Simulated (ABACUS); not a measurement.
## Single-point calculation at one volume of an equation of state, with input and output: MnV (part 3 of 3)

The same run, continued: MnV (Pm-3m, 2 atoms in the cell); Kohn-Sham DFT of a periodic cell, PBE, PseudoDojo NC SR 0.4.1 PBE standard, spin-polarised (ABACUS 3.10.1); cutoff 1360.57 eV, 9×9×9 k-mesh, fermi-dirac of 0.05 eV, collinear spins. The structure derives from an entry of the Crystallography Open Database. It belongs to a series of runs on one base structure; here: volume scaled by 0.94.

Geometry of the input (Å; fractional positions):
```
2.8408  0.0000  0.0000
0.0000  2.8408  0.0000
0.0000  0.0000  2.8408
Mn 0.0000  0.0000  0.0000
V  0.5000  0.5000  0.5000
```

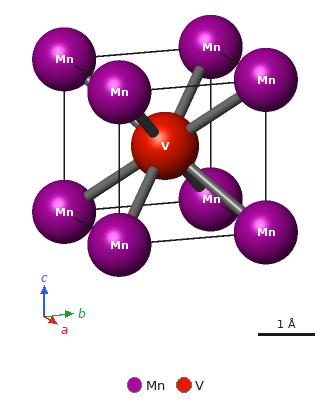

Fig. 1: The structure (ball-and-stick view of the cell of the calculation, seen slightly off an axis).

Standard output, continued
```
 -------------------------------------------
 START CHARGE      : atomic
 ITER      TMAG       AMAG        ETOT/eV          EDIFF/eV         DRHO     TIME/s
 GE1      2.20e+00   2.24e+00  -4.97026578e+03   0.00000000e+00   1.3557e-01   1.78
 GE2     -1.84e-02   1.79e+00  -4.96475061e+03   5.51516686e+00   1.1753e-01   1.73
 GE3     -3.57e-03   6.15e-01  -4.96830349e+03  -3.55287250e+00   2.1427e-01   1.71
 GE4      2.96e-02   8.53e-01  -4.97261102e+03  -4.30753383e+00   4.3394e-02   1.71
 GE5      4.99e-02   8.13e-01  -4.97265897e+03  -4.79488803e-02   1.9939e-02   1.73
 GE6      4.09e-02   4.84e-01  -4.97265568e+03   3.28421680e-03   1.0117e-02   1.73
 GE7      9.00e-03   2.93e-01  -4.97268797e+03  -3.22825137e-02   1.3132e-02   1.72
 GE8      1.09e-02   2.60e-01  -4.97268997e+03  -2.00070907e-03   5.8160e-03   1.72
 GE9      1.49e-02   2.22e-01  -4.97268953e+03   4.36959076e-04   2.2530e-03   1.72
 GE10     8.91e-03   1.22e-01  -4.97269102e+03  -1.48669215e-03   6.4707e-04   1.73
 GE11     4.78e-03   5.92e-02  -4.97269140e+03  -3.87208670e-04   4.1616e-04   1.72
 GE12     1.24e-03   2.18e-02  -4.97269150e+03  -1.00148210e-04   3.9338e-04   1.70
 GE13    -6.27e-04   9.29e-03  -4.97269164e+03  -1.40700365e-04   5.8488e-05   1.71
 GE14     8.70e-05   9.64e-04  -4.97269166e+03  -1.53415438e-05   1.9300e-05   1.72
 GE15     5.13e-06   2.04e-04  -4.97269166e+03  -1.09291455e-07   6.0847e-06   1.72
 GE16     7.85e-06   1.28e-04  -4.97269166e+03   1.26914019e-09   2.6639e-06   1.72
 GE17     8.19e-08   5.87e-06  -4.97269166e+03  -3.28383258e-09   9.0383e-07   1.74
 GE18    -3.13e-06   4.72e-05  -4.97269166e+03   2.13611531e-09   4.7032e-07   1.74
 GE19    -5.62e-07   7.70e-06  -4.97269166e+03  -8.36812730e-10   5.9447e-08   1.71
----------------------------------------------------------------
 TOTAL-STRESS (KBAR)
----------------------------------------------------------------
        88.1980189155        -0.0000000000         0.0000000000
        -0.0000000000        88.1980189155         0.0000000000
         0.0000000000         0.0000000000        88.1980189155
----------------------------------------------------------------
 TOTAL-PRESSURE: 88.198019 KBAR
```

Key numbers

```csv
quantity,value
outcome,converged
space group (tolerance 0.01 Å),Pm-3m (221)
electrons treated,28
free energy,−4972.6917 eV
Fermi energy,19.823 eV
gap on the k-point mesh,none (metallic)
net moment of the cell,0.00 μB
integrated absolute moment,0.00 μB
pressure,8.82 GPa
largest force (length of the vector),under 0.001 eV/Å
hardware,"4 threads of AMD EPYC (Zen 3), 24 GiB of memory available, shared host"
wall time,35 s (CPU time 2.4 min)
peak memory,0.6 GiB
```

Notes

Points of doubt noted for this run: home made orbitals. The cell is under a pressure of 8.8 GPa at this level, so it is not at its volume of zero pressure.
